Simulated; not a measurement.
**AgI (Iodargyrite): Wannier runs under varied settings**

Which of these Wannier inputs for AgI (Iodargyrite) end well? Each is run as it stands.

Computed with an electronic-structure code (plane waves, PAW; the settings change from run to run, as each input shows, unless a step's input says otherwise).

**1. The starting structure**

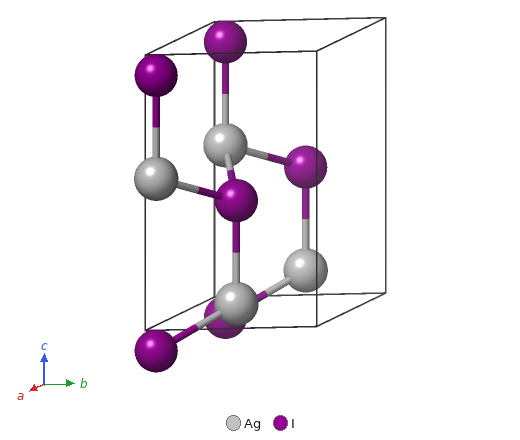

The starting structure, seen slightly off an axis (silver light grey, iodine purple). 2×1×1 cells are drawn. Atoms on the faces are drawn again on the opposite ones.

Coordinates:

```cif
data_structure
_symmetry_space_group_name_H-M 'P 1'
_symmetry_Int_Tables_number 1
_cell_length_a 4.6507
_cell_length_b 4.6507
_cell_length_c 7.5997
_cell_angle_alpha 90.000
_cell_angle_beta 90.000
_cell_angle_gamma 120.000
_cell_volume 142.35
loop_
_atom_site_label
_atom_site_type_symbol
_atom_site_fract_x
_atom_site_fract_y
_atom_site_fract_z
_atom_site_occupancy
Ag1 Ag 0.66667 0.33333 0.62752 1
Ag2 Ag 0.33333 0.66667 0.12752 1
I1 I 0.66667 0.33333 0.00248 1
I2 I 0.33333 0.66667 0.50248 1
```

The cell was relaxed beforehand with r2SCAN; those runs aren't shown. No run includes spin-orbit coupling, which matters for I.

**2. Run 1**

Contents of input.yaml:

```yaml
crystal:
  lattice:
    - [4.6507421514, 0.0, 0.0]
    - [-2.3253710757, 4.0276608495, 0.0]
    - [0.0, 0.0, 7.5997163705]
  atoms:
    - { symbol: Ag, position: [0.6666666667, 0.3333333333, 0.6275238183] }
    - { symbol: Ag, position: [0.3333333333, 0.6666666667, 0.1275238183] }
    - { symbol: I, position: [0.6666666667, 0.3333333333, 0.0024761817] }
    - { symbol: I, position: [0.3333333333, 0.6666666667, 0.5024761817] }
kpoints:
  mp_grid: { grid: [6, 6, 4] }
  band_path:
    path:
      - [[0.0, 0.0, 0.0], [0.5, -4.804239847393e-17, -1.457679918096e-18], [0.3333333333333, 0.3333333333333, -9.71786612064e-19], [0.0, 0.0, 0.0], [1.236500627305e-35, 4.437492525507e-36, 0.5], [0.5, -4.790598926137e-17, 0.5], [0.3333333333333, 0.3333333333333, 0.5], [1.236500627305e-35, 4.437492525507e-36, 0.5]]
      - [[0.5, -4.790598926137e-17, 0.5], [0.5, -4.804239847393e-17, -1.457679918096e-18]]
      - [[0.3333333333333, 0.3333333333333, 0.5], [0.3333333333333, 0.3333333333333, -9.71786612064e-19]]
    npoints: 10
hamiltonian:
  xc: pbe
scf:
  occupations: { method: fixed }
  n_extra_bands: 6
output:
  forces: false
  stress: false
  eigenvalues: true
  wannier:
    kmesh: [6, 6, 2]
    projections: [{ species: I, l: s, shell: 5 }, { species: I, l: p, shell: 5 }]
    minimise: true
    write_hr: true
    conv_tol: 1.0e-08
    max_iter: 1000
    stability_check: false
  write_density: true
  write_potential: true
  elf: true
  volumetric_format: npy
```

Launch:

```sh
dft run input.yaml --threads 4 --pin off --max-ram 3686MiB --backend cpu --events-out ev --progress --plain --runs-dir out
```

What it wrote, shortened:

```text
Warning: RAYON_NUM_THREADS=4 ignored (pool sized by the plan → 4); use --threads N
scf.n_extra_bands = 6 over 36 filled bands (N_el = 72.0): the run solves 42 bands
[...]
Pseudopotentials: kind: paw
Pseudopotential: Ag, paw, valence charge 19, recommended cutoff 420 eV (normal), Ag.paw
Pseudopotential: I, paw, valence charge 17, recommended cutoff 420 eV (normal), I.paw
Functional definition: PBE
[...]
Crystal: 4 atoms, lattice volume = 142.355 Å³
Basis set: ecut = 420 eV, 2779 PW (Γ)
Bands: 42, of which v1, the nominal top of the filled ones, is band 36 counted from 1 (35 counted from 0)
Symmetry: 12 space group operations
Space group: P63mc (ITA 186), of the structure as read, at distance tolerance 5.2e-5 Å
k-points: 21 of 144 (time reversal used)
[...]
SCF iter   1: F=—  HF=-30208.003229 eV  |F-HF|=—  |Δ(HF+E_count)|=         —  Δρ=9.30e-4  dr2=2.24e-3  ethr=1.77e-3  ⟨swp⟩=5.2  Hψ=2961  notcnv=0  defer=81
[...]
SCF iter   7: F=-30208.004147 eV  HF=-30208.004147 eV  |F-HF|=3.80e-8  |Δ(HF+E_count)|=   5.27e-7  Δρ=7.67e-6  dr2=9.54e-8  ethr=1.39e-10  ⟨swp⟩=11.5  Hψ=3652  notcnv=0
[...]
NSCF: frozen V_eff on 93 k-points
NSCF: frozen V_eff on 17 k-points
the Wannier pass solved 17 of the 72 points of its mesh, and has the states at the others by symmetry: states obtained by the crystal's operations at points that were solved too leave a residual of 3.06e-13 eV (read by the count's bands and the next), within 6.67e-6 eV
SCF converged after 7 iterations
Free energy (F): -30208.004147 eV
[...]
E sigma→0 (E₀):  -30208.004147 eV
Fermi energy:    6.247780 eV
[...]
--- Band table (eV; the first three rows and the last of 21) ---
[...]
Wannier search: line search 1 of at most 1000: gauge-dependent spread (as the search counts it) 4.5123086 Å², largest recent change 9.9e-2 Å² against conv_tol 1.0e-8 Å², 0 stops escaped
```

Wall time 22 s (4 threads of Arm Neoverse N1, shared host); peak memory 0.68 GiB.

wannier.win names the bands that the functions span: 19-20, combinations of 21-36 (counted from 1; 36 are filled). Combinations are drawn from entangled bands, so such a model needn't follow any one band.

The head of wannier.spreads.toml:

```toml
omega_i_ang2 = 25.2511361693106
omega_d_ang2 = 0.023069711510815466
omega_od_ang2 = 2.397991983793367
omega_total_ang2 = 27.67219786461478
least_projectability = 0.7729427005310483
b_vectors_match_mmn = true
n_iter = 76
converged = true
```

The functions (centres in Å, on-site energies from the top of the filled bands):

| n | x | y | z | spread (Å²) | on-site (eV) | nearest atoms | distance (Å) |
| --- | --- | --- | --- | --- | --- | --- | --- |
| 1 | 2.325 | 1.785 | 0.407 | 2.959 | -6.260 | I3 | 0.59 |
| 2 | 0.000 | 2.242 | 4.207 | 2.959 | -6.260 | I4 | 0.59 |
| 3 | 2.325 | 1.363 | -0.708 | 2.914 | -5.290 | I3 | 0.73 |
| 4 | 2.325 | 1.583 | 0.193 | 4.696 | -2.008 | I3 | 0.30 |
| 5 | 2.325 | 0.633 | 0.305 | 3.268 | -4.872 | I3 | 0.77 |
| 6 | 0.000 | 2.665 | 3.091 | 2.914 | -5.290 | I4 | 0.73 |
| 7 | 0.000 | 2.444 | 3.992 | 4.696 | -2.008 | I4 | 0.30 |
| 8 | 0.000 | 3.395 | 4.105 | 3.268 | -4.872 | I4 | 0.77 |

Along the path each interpolated band stays within 0.01, 0.01, 0.50, 0.50, 0.41, 0.40, 0.36, 0.31 eV of the nearest computed level, from the lowest band up.

**3. Run 2**

Changes to input.yaml since step 2:

```diff
@@ -29,3 +29,3 @@
     kmesh: [6, 6, 2]
-    projections: [{ species: I, l: s, shell: 5 }, { species: I, l: p, shell: 5 }]
+    projections: [{ species: I, l: p, shell: 5 }]
     minimise: true
@@ -35,5 +35 @@
     stability_check: false
-  write_density: true
-  write_potential: true
-  elf: true
-  volumetric_format: npy
```

Launch:

```sh
dft run input.yaml --threads 4 --pin off --max-ram 3686MiB --backend cpu --events-out ev --progress --plain --runs-dir out
```

What it wrote, shortened:

```text
Warning: RAYON_NUM_THREADS=4 ignored (pool sized by the plan → 4); use --threads N
scf.n_extra_bands = 6 over 36 filled bands (N_el = 72.0): the run solves 42 bands
[...]
[... 4 set-up lines as earlier in the session ...]
[...]
Crystal: 4 atoms, lattice volume = 142.355 Å³
Basis set: ecut = 420 eV, 2779 PW (Γ)
Bands: 42, of which v1, the nominal top of the filled ones, is band 36 counted from 1 (35 counted from 0)
[... 2 set-up lines as earlier in the session ...]
k-points: 21 of 144 (time reversal used)
[...]
SCF iter   1: F=—  HF=-30208.003229 eV  |F-HF|=—  |Δ(HF+E_count)|=         —  Δρ=9.30e-4  dr2=2.24e-3  ethr=1.77e-3  ⟨swp⟩=5.2  Hψ=2961  notcnv=0  defer=81
[...]
SCF iter   7: F=-30208.004147 eV  HF=-30208.004147 eV  |F-HF|=3.80e-8  |Δ(HF+E_count)|=   5.27e-7  Δρ=7.67e-6  dr2=9.54e-8  ethr=1.39e-10  ⟨swp⟩=11.5  Hψ=3652  notcnv=0
[...]
NSCF: frozen V_eff on 93 k-points
NSCF: frozen V_eff on 17 k-points
the Wannier pass solved 17 of the 72 points of its mesh, and has the states at the others by symmetry: states obtained by the crystal's operations at points that were solved too leave a residual of 3.06e-13 eV (read by the count's bands and the next), within 6.67e-6 eV
SCF converged after 7 iterations
Free energy (F): -30208.004147 eV
[...]
E sigma→0 (E₀):  -30208.004147 eV
Fermi energy:    6.247780 eV
[...]
--- Band table (eV; the first three rows and the last of 21) ---
[...]
Wannier search: line search 1 of at most 1000: gauge-dependent spread (as the search counts it) 0.7780807 Å², largest recent change 8.6e-2 Å² against conv_tol 1.0e-8 Å², 0 stops escaped
```

Wall time 21 s (4 threads of Arm Neoverse N1, shared host); peak memory 0.64 GiB.

wannier.win names the bands that the functions span: combinations of 21-36 (counted from 1; 36 are filled). Combinations are drawn from entangled bands, so such a model needn't follow any one band.

The head of wannier.spreads.toml:

```toml
omega_i_ang2 = 26.740912717504017
omega_d_ang2 = 0.03310594446446822
omega_od_ang2 = 0.7030920417330827
omega_total_ang2 = 27.47711070370157
least_projectability = 0.7729590834597516
b_vectors_match_mmn = true
n_iter = 56
converged = true
```

The functions (centres in Å, on-site energies from the top of the filled bands):

| n | x | y | z | spread (Å²) | on-site (eV) | nearest atoms | distance (Å) |
| --- | --- | --- | --- | --- | --- | --- | --- |
| 1 | 2.325 | 1.379 | -0.196 | 4.231 | -2.096 | I3 | 0.22 |
| 2 | 2.325 | 1.585 | 0.192 | 4.767 | -2.019 | I3 | 0.30 |
| 3 | 2.325 | 1.055 | 0.184 | 4.740 | -2.020 | I3 | 0.33 |
| 4 | 0.000 | 2.648 | 3.604 | 4.231 | -2.096 | I4 | 0.22 |
| 5 | 0.000 | 2.443 | 3.992 | 4.767 | -2.019 | I4 | 0.30 |
| 6 | 0.000 | 2.972 | 3.984 | 4.740 | -2.020 | I4 | 0.33 |

Along the path each interpolated band stays within 0.42, 0.52, 0.40, 0.40, 0.37, 0.32 eV of the nearest computed level, from the lowest band up.

**4. Run 3**

Changes to input.yaml since step 3:

```diff
@@ -29,3 +29,6 @@
     kmesh: [6, 6, 2]
-    projections: [{ species: I, l: p, shell: 5 }]
+    projections:
+      - { species: Ag, l: d, shell: 4 }
+      - { species: I, l: p, shell: 5 }
+      - { species: Ag, l: p, shell: 5 }
     minimise: true
@@ -34,2 +37,5 @@
     max_iter: 1000
-    stability_check: false
+  write_density: true
+  write_potential: true
+  elf: true
+  volumetric_format: npy
```

Launch:

```sh
dft run input.yaml --threads 4 --pin off --max-ram 3686MiB --backend cpu --events-out ev --progress --plain --runs-dir out
```

What it wrote:

```text
Warning: RAYON_NUM_THREADS=4 ignored (pool sized by the plan → 4); use --threads N
Ag: the file doesn't list 5p, so it is added from the neutral free atom; the dataset's partial waves leave at most 1.1e-2 of an orbital's norm unspanned inside its sphere
scf.n_extra_bands = 6 over 36 filled bands (N_el = 72.0): the run solves 42 bands
Engine: dft, aarch64-unknown-linux-gnu
[... 4 set-up lines as earlier in the session ...]
  parameter kappa = 0.804
  parameter beta = 0.06672455060314922
  exchange = pbe_x(kappa = kappa, mu = beta*pi^2/3)
  correlation = pbe_c(beta = beta)
Crystal: 4 atoms, lattice volume = 142.355 Å³
Basis set: ecut = 420 eV, 2779 PW (Γ)
Bands: 42, of which v1, the nominal top of the filled ones, is band 36 counted from 1 (35 counted from 0)
[... 2 set-up lines as earlier in the session ...]
k-points: 21 of 144 (time reversal used)
Non-local potential: Ag, projectors of the file, l = 0: 3, l = 1: 2, l = 2: 2, l = 3: 1
Non-local potential: I, projectors of the file, l = 0: 2, l = 1: 2, l = 2: 2, l = 3: 2
PAW form: soft (Blöchl's): semilocal exchange-correlation on the pseudo side does not see the compensation charge
PAW one-centre angular grid: Ag, 590 points (default); XC on 64 Gauss nodes
PAW one-centre angular grid: I, 590 points (default); XC on 64 Gauss nodes
Initial density: superposition of atomic densities (neutral atoms: chi_scale 0, normalization atom), corrected by the library's trained network
Initial wavefunctions: pseudopotential atomic-orbital guess
Functional: x = pbe(κ = 0.804, μ = 0.2195149727645171), c = pbe(β = 0.06672455060314922)
SCF iter   1: F=—  HF=-30208.003229 eV  |F-HF|=—  |Δ(HF+E_count)|=         —  Δρ=9.30e-4  dr2=2.24e-3  ethr=1.77e-3  ⟨swp⟩=5.2  Hψ=2961  notcnv=0  defer=81
preconditioner: auto → Resta (q_TF=auto, 2.435 Å⁻¹)  ε∞=5.4  [insulator: Δε(μ)=1.361 eV  Ē_g=8.893 eV  n_scr=34 (ndim 8)  ℏωp=18.7 eV  f_vac=0.230  ε∞_Penn≈5.4]
SCF iter   2: F=—  HF=-30208.004071 eV  |F-HF|=—  |Δ(HF+E_count)|=   8.43e-4  Δρ=6.16e-4  dr2=9.05e-4  ethr=3.11e-6  ⟨swp⟩=3.0  Hψ=1648  notcnv=0  defer=84
SCF iter   3: F=—  HF=-30208.004137 eV  |F-HF|=—  |Δ(HF+E_count)|=   6.57e-5  Δρ=4.33e-4  dr2=2.25e-4  ethr=1.26e-6  ⟨swp⟩=2.0  Hψ=1605  notcnv=0  defer=84
SCF iter   4: F=—  HF=-30208.004118 eV  |F-HF|=—  |Δ(HF+E_count)|=   1.94e-5  Δρ=1.26e-4  dr2=2.14e-5  ethr=3.13e-7  ⟨swp⟩=2.0  Hψ=1185  notcnv=0  defer=83
SCF iter   5: F=—  HF=-30208.004138 eV  |F-HF|=—  |Δ(HF+E_count)|=   2.00e-5  Δρ=4.65e-5  dr2=4.88e-6  ethr=2.98e-8  ⟨swp⟩=2.0  Hψ=1169  notcnv=0  defer=82
SCF iter   6: F=—  HF=-30208.004146 eV  |F-HF|=—  |Δ(HF+E_count)|=   8.31e-6  Δρ=1.28e-5  dr2=3.09e-7  ethr=6.78e-9  ⟨swp⟩=2.0  Hψ=1227  notcnv=0  defer=83
SCF iter   7: F=-30208.004147 eV  HF=-30208.004147 eV  |F-HF|=3.80e-8  |Δ(HF+E_count)|=   5.27e-7  Δρ=7.67e-6  dr2=9.54e-8  ethr=1.39e-10  ⟨swp⟩=11.5  Hψ=3652  notcnv=0
SCF 1 converged in 7 iterations: F = -30208.004147 eV  dr2 = 9.54e-8
NSCF: frozen V_eff on 93 k-points
NSCF: frozen V_eff on 17 k-points
the Wannier pass solved 17 of the 72 points of its mesh, and has the states at the others by symmetry: states obtained by the crystal's operations at points that were solved too leave a residual of 3.06e-13 eV (read by the count's bands and the next), within 6.67e-6 eV
NSCF: frozen V_eff on 17 k-points
the Wannier pass solved 17 of the 72 points of its mesh, and has the states at the others by symmetry: states obtained by the crystal's operations at points that were solved too leave a residual of 4.16e-13 eV (read by the count's bands and the next), within 6.67e-6 eV
SCF converged after 7 iterations
Free energy (F): -30208.004147 eV
Harris-Foulkes:  -30208.004147 eV  (|F-HF|=3.80e-8)
Internal energy: -30208.004147 eV  (E = F + TS)
E sigma→0 (E₀):  -30208.004147 eV
Fermi energy:    6.247780 eV
--- Per-component energies (eV) ---
  E_band       = -1588.870094
  E_kinetic    = 1433.088905
  E_local      = -11210.111747  (includes V_loc(G=0)·N_el)
  E_nonlocal   = -15.984307
  E_hartree    = 5295.785225
  E_xc         = -622.579835
  E_vxc        = -722.475753  (∫ρ·V_xc dr)
  E_paw        = -17442.238214  (= ΣΔE_a)
  E_vpaw       = -1664.987993  (= ΣTr[D̂ρ^β])
  E_aug_tail   = 0.000573  (compensation charges beyond the density's cutoff)
  E_ewald      = -7645.964746
  E_smearing   = -0.000000  (= −TS)
  E_closure    = 0.000000  (closes the sum)
  Σ components = -30208.004147   (vs F -30208.004147, Δ=0.00e0)
--- Band table (eV; the first three rows and the last of 21) ---
  k-point 0: bands = ["-84.1562", "-84.1562", "-47.6736", "-47.6735", "-47.6735", "-47.6735", "-47.6735", "-47.6735", "-38.4402", "-38.4400", "-38.4391", "-38.4391", "-38.4391", "-38.4391", "-38.4367", "-38.4367", "-38.4366", "-38.4366", "-6.3546", "-6.0913", "2.2714", "2.2737", "2.2737", "2.3526", "2.4073", "2.4073", "3.2998", "3.2998", "3.3856", "3.3856", "3.4741", "5.5833", "5.5833", "6.1869", "6.2478", "6.2478", "7.6148", "8.9029", "12.0714", "12.0714", "12.2344", "12.9519"]
  k-point 1: bands = ["-84.1562", "-84.1562", "-47.6736", "-47.6735", "-47.6735", "-47.6735", "-47.6735", "-47.6735", "-38.4402", "-38.4401", "-38.4391", "-38.4391", "-38.4391", "-38.4391", "-38.4367", "-38.4367", "-38.4366", "-38.4366", "-6.3175", "-6.1313", "2.2389", "2.2611", "2.2888", "2.2888", "2.3827", "2.3827", "3.3157", "3.3157", "3.3770", "3.3770", "3.8438", "5.5713", "5.6762", "5.6762", "6.1455", "6.1455", "8.2494", "8.9477", "11.8679", "12.1369", "12.1369", "12.7355"]
  k-point 2: bands = ["-84.1562", "-84.1562", "-47.6736", "-47.6736", "-47.6735", "-47.6735", "-47.6735", "-47.6735", "-38.4401", "-38.4401", "-38.4391", "-38.4391", "-38.4391", "-38.4391", "-38.4366", "-38.4366", "-38.4366", "-38.4366", "-6.2258", "-6.2258", "2.2013", "2.2013", "2.3310", "2.3310", "2.3310", "2.3310", "3.3499", "3.3499", "3.3499", "3.3499", "4.6447", "4.6447", "5.9062", "5.9062", "5.9062", "5.9062", "8.8921", "8.8921", "11.8977", "11.8977", "12.3697", "12.3697"]
  k-point 20: bands = ["-84.1562", "-84.1562", "-47.6736", "-47.6736", "-47.6736", "-47.6736", "-47.6735", "-47.6735", "-38.4401", "-38.4401", "-38.4392", "-38.4392", "-38.4391", "-38.4391", "-38.4366", "-38.4366", "-38.4366", "-38.4366", "-6.0263", "-6.0263", "2.2708", "2.2708", "2.4330", "2.4330", "2.6700", "2.6700", "3.2927", "3.2927", "3.5129", "3.5129", "3.6259", "3.6259", "4.4468", "4.4468", "5.1944", "5.1944", "10.1737", "10.1737", "11.9980", "11.9980", "12.1428", "12.1428"]
Wannier search: line search 1 of at most 1000: gauge-dependent spread (as the search counts it) 16.2821914 Å², largest recent change 3.0e0 Å² and fall left 6.3e-2 Å² against conv_tol 1.0e-8 Å², 0 stops escaped
WARN: <dir> 84 periodic images of 84 elements of H(R) lie 4.88e-4 to 1.95e-3 Å beyond their element's nearest image, near the 9.77e-4 Å window within which an element is shared among its images; whether they share it moves the interpolated H(k) by 2.6e-3 eV (Frobenius norm, root mean square over the Brillouin zone); at the model's own mesh points H(k) does not change
```

Wall time 31 s (4 threads of Arm Neoverse N1, shared host); peak memory 0.68 GiB.

wannier.win names the bands that the functions span: 21-36, combinations of 37-46 (counted from 1; 36 are filled). Combinations are drawn from entangled bands, so such a model needn't follow any one band.

The head of wannier.spreads.toml:

```toml
omega_i_ang2 = 58.651076594745774
omega_d_ang2 = 0.5227785491520058
omega_od_ang2 = 15.431418690478791
omega_total_ang2 = 74.60527383437658
least_projectability = 0.3853143814861357
b_vectors_match_mmn = true
n_iter = 39
converged = true
rejected_fitted_steps = 0
```

The functions (centres in Å, on-site energies from the top of the filled bands):

| n | x | y | z | spread (Å²) | on-site (eV) | nearest atoms | distance (Å) |
| --- | --- | --- | --- | --- | --- | --- | --- |
| 1 | 2.332 | 1.343 | 4.801 | 0.903 | -2.577 | Ag1 | 0.03 |
| 2 | 2.331 | 1.346 | 4.755 | 0.775 | -2.802 | Ag1 | 0.02 |
| 3 | 2.324 | 1.339 | 4.758 | 0.764 | -2.817 | Ag1 | 0.01 |
| 4 | 2.342 | 1.324 | 4.764 | 0.846 | -2.694 | Ag1 | 0.03 |
| 5 | 2.317 | 1.358 | 4.764 | 0.815 | -2.730 | Ag1 | 0.02 |
| 6 | 0.007 | 2.685 | 1.001 | 0.903 | -2.577 | Ag2 | 0.03 |
| 7 | 0.006 | 2.682 | 0.955 | 0.775 | -2.802 | Ag2 | 0.02 |
| 8 | -0.001 | 2.689 | 0.958 | 0.764 | -2.817 | Ag2 | 0.01 |
| 9 | 0.017 | 2.704 | 0.964 | 0.846 | -2.694 | Ag2 | 0.03 |
| 10 | -0.008 | 2.670 | 0.964 | 0.814 | -2.730 | Ag2 | 0.02 |
| 11 | 2.360 | 1.342 | -0.131 | 2.388 | -2.086 | I3 | 0.15 |
| 12 | 2.251 | 1.418 | 0.100 | 2.640 | -1.926 | I3 | 0.13 |
| 13 | 2.394 | 1.267 | 0.096 | 2.690 | -1.876 | I3 | 0.13 |
| 14 | 0.035 | 2.685 | 3.669 | 2.388 | -2.086 | I4 | 0.15 |
| 15 | -0.074 | 2.610 | 3.900 | 2.639 | -1.927 | I4 | 0.13 |
| 16 | 0.069 | 2.760 | 3.896 | 2.691 | -1.876 | I4 | 0.13 |
| 17 | 2.355 | 1.342 | 3.640 | 7.933 | 5.409 | Ag1 | 1.13 |
| 18 | 1.977 | 1.066 | 4.998 | 8.697 | 5.600 | Ag1 | 0.50 |
| 19 | 2.524 | 1.626 | 4.992 | 8.852 | 5.697 | Ag1 | 0.41 |
| 20 | 0.029 | 2.686 | -0.160 | 7.933 | 5.409 | Ag2 | 1.13 |
| 21 | -0.347 | 2.962 | 1.199 | 8.698 | 5.601 | Ag2 | 0.50 |
| 22 | 0.197 | 2.400 | 1.192 | 8.850 | 5.696 | Ag2 | 0.41 |

Along the path each interpolated band stays within 0.06, 0.04, 0.02, 0.02, 0.01, 0.01, 0.01, 0.01, 0.01, 0.01, 0.04, 0.10 and so on, 2.41 at most for the rest, eV of the nearest computed level, from the lowest band up.

Misses of an eV or more mark bands that the model, or the list of reference bands, does not cover.

**5. How the runs ended**

| run | settings | ended | result | time |
| --- | --- | --- | --- | --- |
| 1 | PBE, 8 functions, 6×6×2 | converged | spread 27.67 Å² | 22 s |
| 2 | PBE, 6 functions, 6×6×2 | converged | spread 27.48 Å² | 21 s |
| 3 | PBE, 22 functions, 6×6×2 | converged | spread 74.61 Å² | 31 s |

In words: 3 converged. The mean spread of a function spans 3.39 to 4.58 Å². These values shouldn't be quoted for the material: the settings weren't chosen for accuracy.
